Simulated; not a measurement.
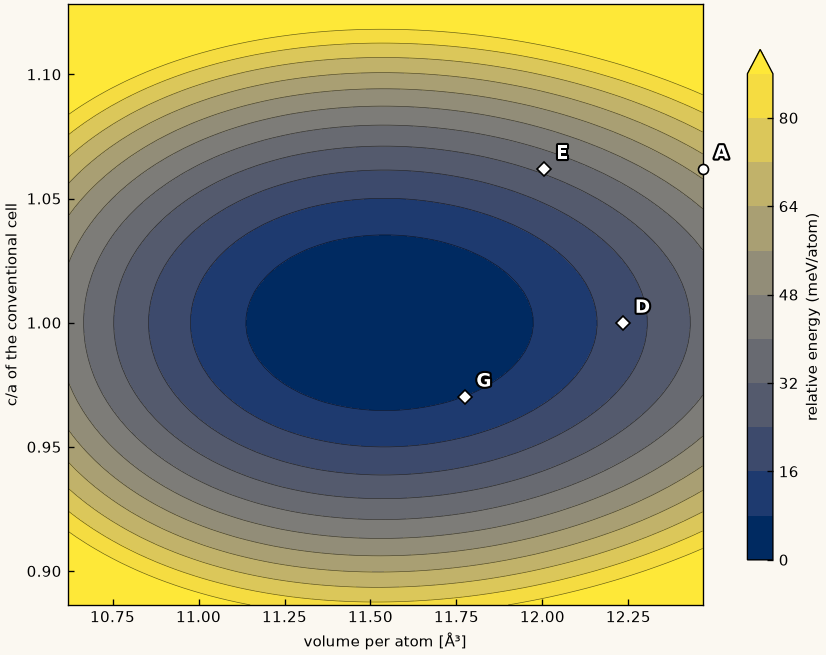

BP (F-43m, No. 216; 2 atoms in the cell). 
- The energy is mapped over volume and the cell's shape.
- First axis: volume per atom. Second axis: c/a of the conventional cell.
- Nothing is relaxed (symmetry fixes all fractional coordinates).
- The scan uses a 9 × 9 grid.
- Points are written as (first, second).
- Energies: meV/atom, counted from the lowest grid point.
- The band gap closes in part of the range.
- The calculation used DFT PBEsol, scalar-relativistic, plane waves, PAW. Settings: cutoff 520 eV, k-mesh 12×12×12, gaussian smearing 0.05 eV, no spin polarisation.

The picture shows filled contours, one colour for all values above the top of the scale, lettered points. Between grid points the surface is interpolated.

Is D the lowest point of the computed grid?

Answer. No. D lies 20 meV/atom above the lowest grid point, which is at (11.543 Å³, 1.000).

Which space group has the cell at each letter?

Answer. A: I-4m2; D: F-43m; E: I-4m2; G: I-4m2.

The run behind this (2 atoms in its input) took 4.3 min of wall time on one thread of Arm Neoverse V2. Launch command: `dft run input.yaml --threads 1 --pin off --max-ram 2048MiB --backend cpu --events-out ev --progress --plain --runs-dir out`. The host was shared, so the time is rough. The program was a development build.
